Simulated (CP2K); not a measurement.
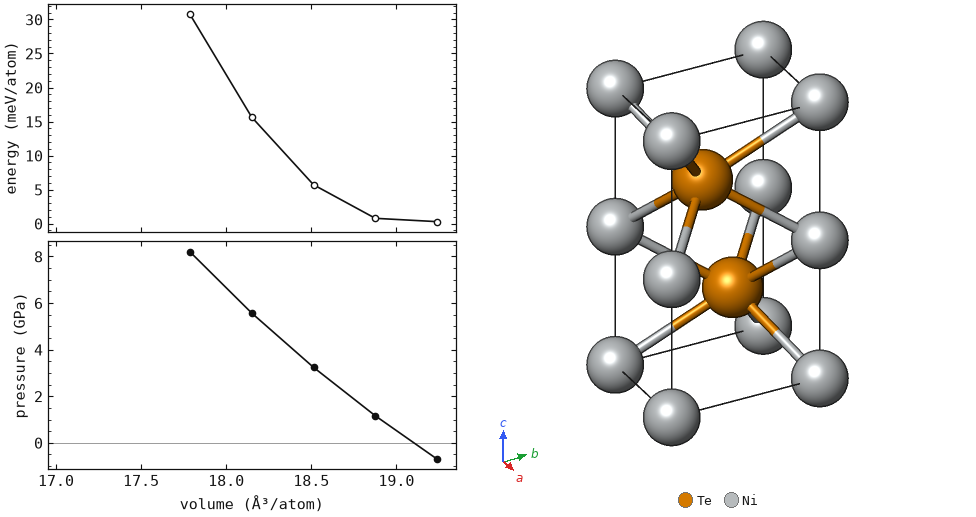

Plotted: energy and pressure against volume for NiTe, space group P6_3/mmc (No. 194). The conventional cell is drawn beside the plot.

Cell as given: a = 3.957 Å, b = 3.957 Å, c = 5.354 Å, α = 90.00°, β = 90.00°, γ = 120.00°; 4 atoms.

How it was computed, with CP2K 2026.2: DFT in Gaussian orbitals with a plane-wave density, collinear spins; energies at scaled volumes of the given cell, shape and fractions fixed, counted from the fit's minimum, third-order Birch-Murnaghan fit. Level: PBE, collinear spin.

```
         setting                                                                                                                         value
          k mesh                                                                                                                         8×8×5
     occupations                                                                                                                   Fermi–Dirac
  smearing width                                                                                                                       0.05 eV
      potentials                                                                                                   GTH PBE with UZH TZVP basis
  density cutoff                                                                                                                       8844 eV
program settings  ngrids 4, basis sets Te TZVP-MOLOPT-PBE-GTH-q6, basis sets Ni TZVP-MOLOPT-PBE-GTH-q18, cutoff ry 650 Ry, rel cutoff ry 60 Ry
```

The points at volume 17.06 Å³/atom and 17.42 Å³/atom are left out of the plot. What values does the calculation give there?

```csv
volume (Å³/atom),energy (meV/atom),pressure (GPa)
17.06,81.93,14.37
17.42,53.15,11.10
```

Caveats: the atomic fractions, and in a volume scan the shape, are frozen while scaling, which makes layered, chain and framework solids too stiff.

Run time: the PBE equation of state behind this (4 atoms in its input) took 21 min of wall time on one thread of Intel Xeon Platinum 8488C (Sapphire Rapids). The host was shared with other jobs.
